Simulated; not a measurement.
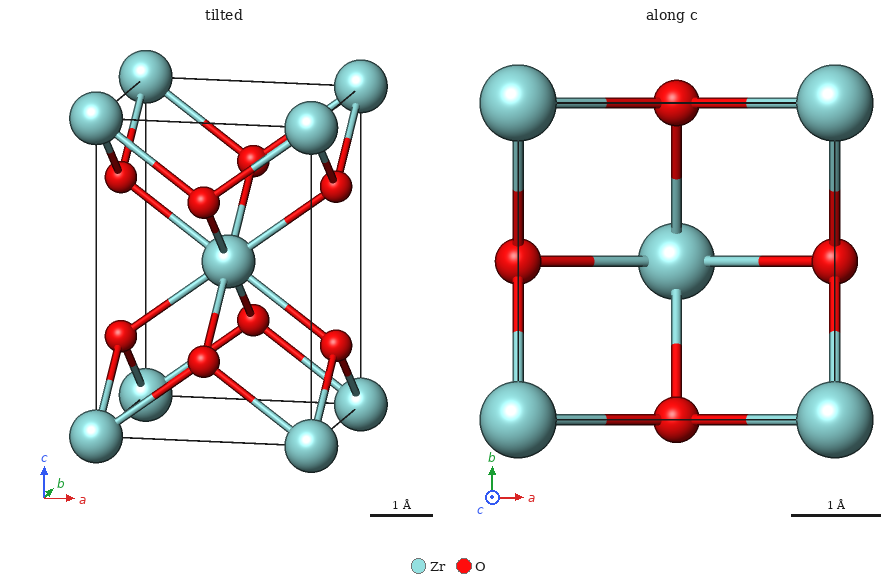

A ball-and-stick rendering, viewed slightly off an axis and along the c axis. The wireframe shows the conventional unit cell.

ZrO2, space group I4/mmm (No. 139), a = 3.599 Å, b = 3.599 Å, c = 5.284 Å, α = 90.00°, β = 90.00°, γ = 90.00°. Starting structure: a structure based on an entry of the Crystallography Open Database. The cell was then strained or its atoms displaced on purpose. The program was used for an electronic-structure calculation on it.

This one geometry was computed with an electronic-structure code (DFT, plane waves, PAW) at three levels of theory: PBE, HSE06 and r2SCAN. It was relaxed with r2SCAN and then strained.

Which level gives the highest pressure at this volume, and what does that say about its equilibrium volume?

Highest: PBE (-4.9 GPa), which points to the largest equilibrium volume. Lowest, with the smallest volume: HSE06 (-11.6 GPa). Levels within 0.5 GPa of each other can't be told apart.

How does the band gap change with the level of theory?

PBE: a gap of 2.91 eV, indirect; r2SCAN: a gap of 3.42 eV, indirect; HSE06: a gap of 4.49 eV, indirect.

Collect the results in a table.

| level | cutoff (eV) | k-mesh of the run's cell | gap (eV) | pressure (GPa) |
| --- | --- | --- | --- | --- |
| PBE | 420 | 8×8×8 | 2.91 | -4.9 |
| HSE06 | 420 | 6×6×6 | 4.49 | -11.6 |
| r2SCAN | 500 | 8×8×8 | 3.42 | -8.9 |

Gaps are taken on the k-mesh, the band path or extra points of each run.

Wall time of the runs with 3 atoms in the input: PBE single point, 0.51 s; r2SCAN single point, 0.96 s; HSE06 single point, 15 s. They ran on 4 threads of Intel Xeon Platinum 8488C (Sapphire Rapids). Launch command: `dft run input.yaml --threads 4 --pin off --max-ram 4608MiB --backend cpu --events-out ev --progress --plain --runs-dir out`. This isn't a like-for-like benchmark. The hosts were shared with other jobs. The program was a development build.
